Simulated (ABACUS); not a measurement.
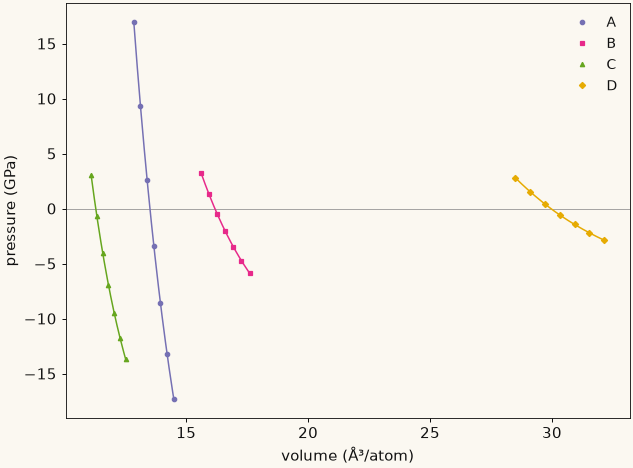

The plot gives the computed pressure against volume, with one curve for each element, for Al, Cu, Pb and Rh (all in space group Fm-3m (No. 225)). The labels are replaced by letters.

How it was computed, with ABACUS 3.10.1: DFT in plane waves or numerical atomic orbitals with pseudopotentials, no spin polarisation; energies at scaled volumes of the given cell, shape and fractions fixed, counted from the fit's minimum, third-order Birch-Murnaghan fit. Level: PBEsol.

```json
{"setting": "occupations", "value": "Fermi–Dirac"}
{"setting": "smearing width", "value": "0.05 eV"}
{"setting": "potentials", "value": "PseudoDojo NC SR 0.4.1 PBEsol standard"}
```

**Which letter stands for which compound?**

A: Rh; B: Al; C: Cu; D: Pb.

Note: spin-orbit coupling left out, heavy elements (Pb).

Time and hardware: 32 timed runs behind this (PBEsol equation of state) took 0.71 to 29 s of wall time each (median 3 s), on 4 MPI ranks of Intel Xeon 6975P-C (Granite Rapids) or Intel Xeon Platinum 8488C (Sapphire Rapids). The hosts were shared with other jobs.
